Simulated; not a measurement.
# CrBr$_{2}$: what the electrons do

Space group C2/m; not relaxed (largest force 0.6 eV/Å); the calculation finds a residual pressure of about −4 GPa at this fixed cell; spin-polarised. Net moment 4.0 μB in the 3-atom cell of the calculation; other magnetic orders weren't tried. The cell comes from a database of computed structures, not from a measurement.

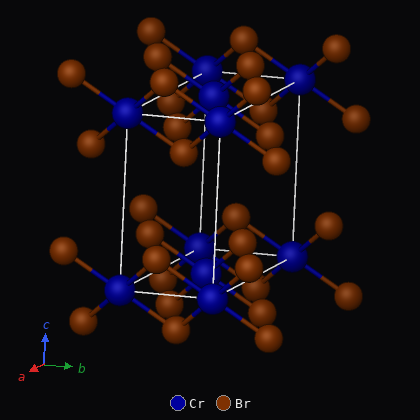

The conventional cell.

```yaml
crystal:
  lattice:
    - [7.48934, 0.00000, 0.00000]
    - [0.00000, 3.66211, 0.00000]
    - [-0.72685, 0.00000, 6.46595]
  atoms:
    - { symbol: Cr, position: [0.50000, 0.50000, 0.00000] }
    - { symbol: Cr, position: [0.00000, 0.00000, 0.00000] }
    - { symbol: Br, position: [0.64577, 0.00000, 0.23323] }
    - { symbol: Br, position: [0.14577, 0.50000, 0.23323] }
    - { symbol: Br, position: [0.85423, 0.50000, 0.76677] }
    - { symbol: Br, position: [0.35423, 0.00000, 0.76677] }
```

Level of theory: DFT LDA, scalar-relativistic, plane waves, PAW.

Core electrons are frozen (PAW), so the maps are meaningful between the atoms, not at the nuclei.

### 1. Bonding charge

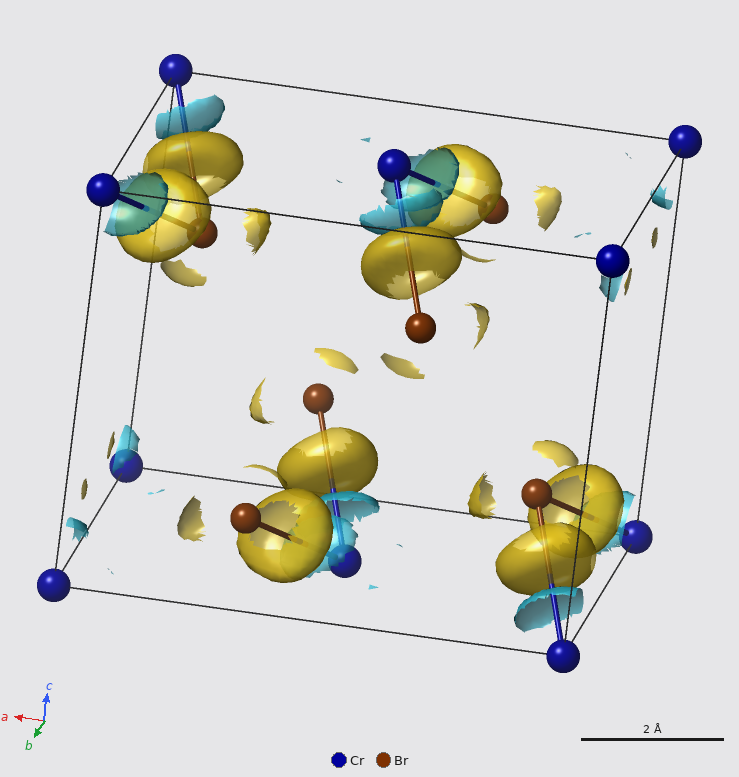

*Density of the crystal less the sum of free-atom densities: yellow surfaces at +0.03 and cyan ones at −0.03 e/Å³, in the conventional cell seen at an oblique angle (the regions close to the nuclei are left out). Cores are masked to 0.9 Å (Cr) and 0.8 Å (Br).*

Where does charge go when the atoms form this crystal?

Br–Cr (2.55 Å): Δρ is +0.07 e/Å³ at the midpoint, with a peak of 0.09 e/Å³ 1.1 Å from Br: bond charge of a polar bond.
- Over the whole cell, outside the masked cores, the largest gain, 0.09 e/Å³, lies 1.0 Å from a bromine nucleus and 1.5 Å from a chromium one, and the largest loss lies at the edge of the masked core of Cr.
- The rearranged charge, half the integral of |Δρ|, is about 0.16 e an atom.
- Bader charges: Cr +1.09 and Br −0.55 e.

### 2. States by energy

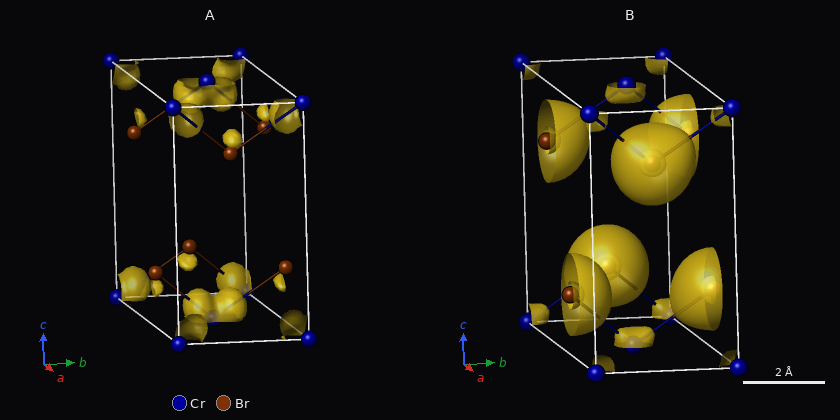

CrBr$_{2}$: densities of the states in two energy windows, as isosurfaces (each at a level of its own) in the conventional cell.

Match the panels to the energy ranges (zero at the valence-band maximum): −5.8 to −2.3 eV and +0.2 to +0.9 eV.

Panel A: +0.2 to +0.9 eV, the bottom of the conduction band, mainly Cr 3d (60 %) and Br 4p (35 %).
Panel B: −5.8 to −2.3 eV, a separate group of bands, mainly Br 4p (85 %) and Cr 3d (10 %).
The characters are Löwdin shares on a minimal set of atomic orbitals.

### 3. Moving an atom

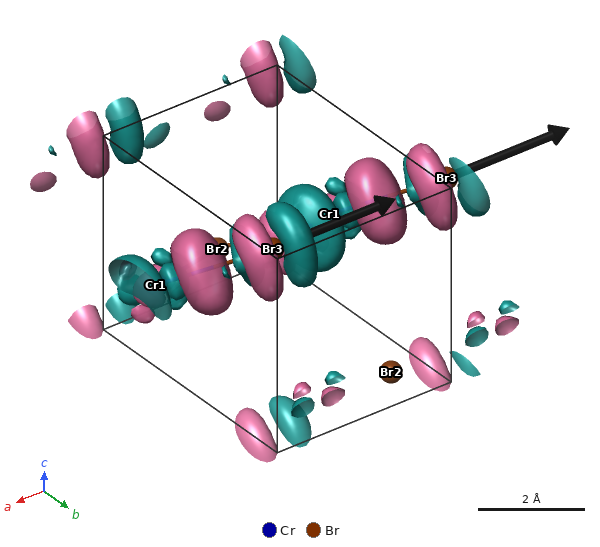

Br3 was moved by 0.10 Å along [−1 0 0] in the axes of the cell drawn (arrow, not to scale). Change of the density less the rigid motion of the neutral atom's own density: teal surfaces at +0.005 and pink ones at −0.005 e/Å³, in the cell of the calculation (origin moved) seen along [111].

Not relaxed before the move (largest force component 0.6 eV/Å).

Describe the electronic response.

About 0.05 e is rearranged in the cell. Outside the cores the largest gain, 0.02 e/Å³, lies 1.1 Å from a chromium nucleus and 1.4 Å from a bromine one, and the largest loss, 0.019 e/Å³, lies 1.2 Å from a chromium nucleus and 1.5 Å from a bromine one.

How much does the computed force on the atom change?

The force on it changes by 0.35 eV/Å along the move, against it: a stiffness of about 3.5 eV/Å² for this sublattice shift.

### 4. Doping

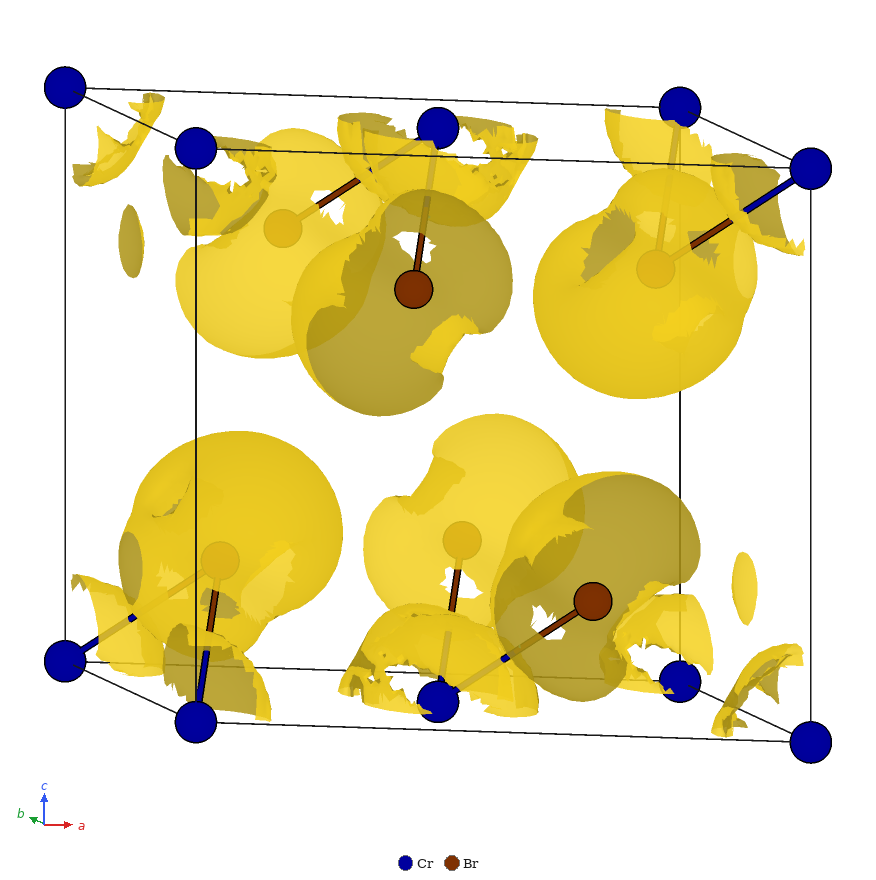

Where the extra electron sits when 0.2 electron is added to the 3-atom cell of the calculation (uniform compensating background, atoms fixed); the change of density for each carrier, counted positive where the carrier is: yellow surfaces at +0.015 and cyan ones at −0.015 1/Å³, in the conventional cell seen slightly off an axis (the regions close to the nuclei are left out). Cores are masked to 0.9 Å (Cr) and 0.8 Å (Br).

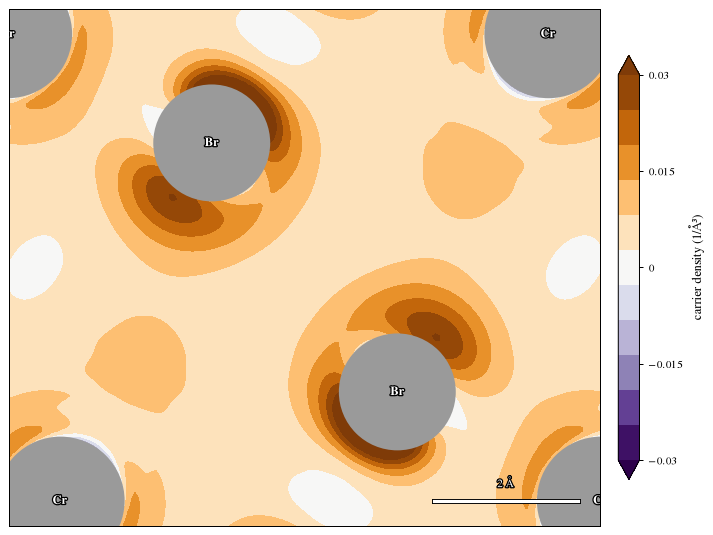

Second picture: a map on the (010) plane of the conventional cell, with grey discs over the atomic cores.

Describe the change of density.

Summed over atomic cells sized by the Bader volumes, the added electron divides as Br about 75 % and Cr about 25 %; the most favoured element is Cr, which fills 15 % of the volume.
- Over the whole cell, outside the cores, it is densest at the edge of the masked core of Cr.
- The counter-flow of charge adds up to under 0.1 e for each carrier.
- These are shares of the net change, screening included; the states that take the carrier can be more concentrated.
- This is very heavy doping, far beyond the dilute limit.
- The cell's moment goes from 4.00 to 4.20 μB.

### 5. Putting it together

Charge passes from Cr (Pauling electronegativity 1.66) to Br (2.96), the direction that the scale predicts; the Bader charges fall short of whole formal charges, as they usually do. The electron favours Cr (25 % of it on 15 % of the volume), in line with the bottom of the conduction band, which is mainly Cr 3d. A carrier enters the states at the band edge, and screening then spreads part of it over the cell.

Cost: 4 timed runs behind this (inputs of 3 atoms) took 26 s to 2 min of wall time each, on 2 threads of Arm Neoverse N1. Launch command: `dft run input.yaml --threads 2 --pin off --max-ram 4096MiB --backend cpu --events-out ev --progress --plain --runs-dir out`. The hosts were shared with other jobs. The program was a development build.
